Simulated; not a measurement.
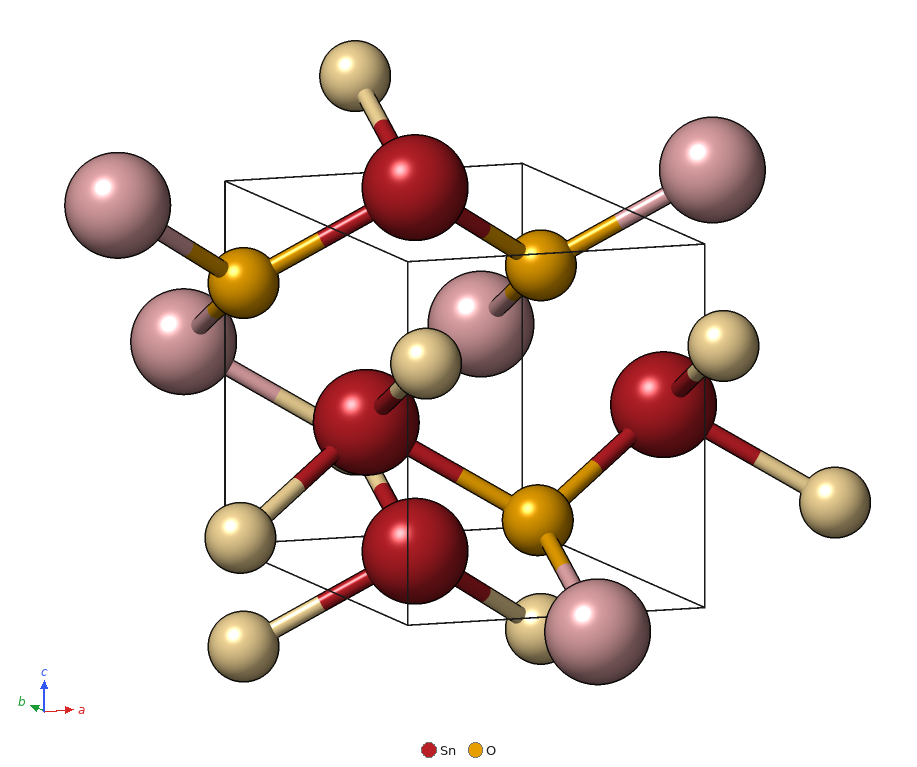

Ball-and-stick representation of a periodic structure, projected slightly off an axis. The wireframe shows the conventional unit cell. Periodic images bonded to atoms of the box are shown as well, in fainter colours.

SnO, space group Pmn2_1 (No. 31), a = 3.439 Å, b = 5.758 Å, c = 4.001 Å, α = 90.00°, β = 90.00°, γ = 90.00°. Origin of the cell: a structure listed in the Materials Project. The cell was then strained or its atoms displaced on purpose. A calculation with the program used it as input.

This one geometry was computed with an electronic-structure code (DFT, plane waves, PAW) at three levels of theory: HSE06, PBE and r2SCAN.

Which level gives the highest pressure at this volume, and what does that say about its equilibrium volume?

Highest: PBE (2.8 GPa), which points to the largest equilibrium volume. Lowest, with the smallest volume: HSE06 (-0.8 GPa) and r2SCAN (-0.6 GPa). Levels within 0.5 GPa of each other can't be told apart.

How does the band gap change with the level of theory?

PBE: a gap of 1.41 eV, indirect; r2SCAN: a gap of 1.73 eV, indirect; HSE06: a gap of 2.11 eV, indirect.

Collect the results in a table.

| level | cutoff (eV) | k-mesh of the run's cell | gap (eV) | pressure (GPa) |
| --- | --- | --- | --- | --- |
| HSE06 | 420 | 6×4×4 | 2.11 | -0.8 |
| PBE | 420 | 8×4×6 | 1.41 | 2.8 |
| r2SCAN | 500 | 8×4×6 | 1.73 | -0.6 |

Gaps are taken on the k-mesh, the band path or extra points of each run.

Wall-clock times with 4 atoms in the input: PBE single point, 3.2 s; r2SCAN single point, 7.9 s; HSE06 single point, 98 s. They ran on 4 threads of Intel Xeon Platinum 8375C (Ice Lake). Launch command: `dft run input.yaml --threads 4 --pin off --max-ram 4608MiB --backend cpu --events-out ev --progress --plain --runs-dir out`. Each time covers all that its run computed. The hosts were shared with other jobs. The program was a development build.
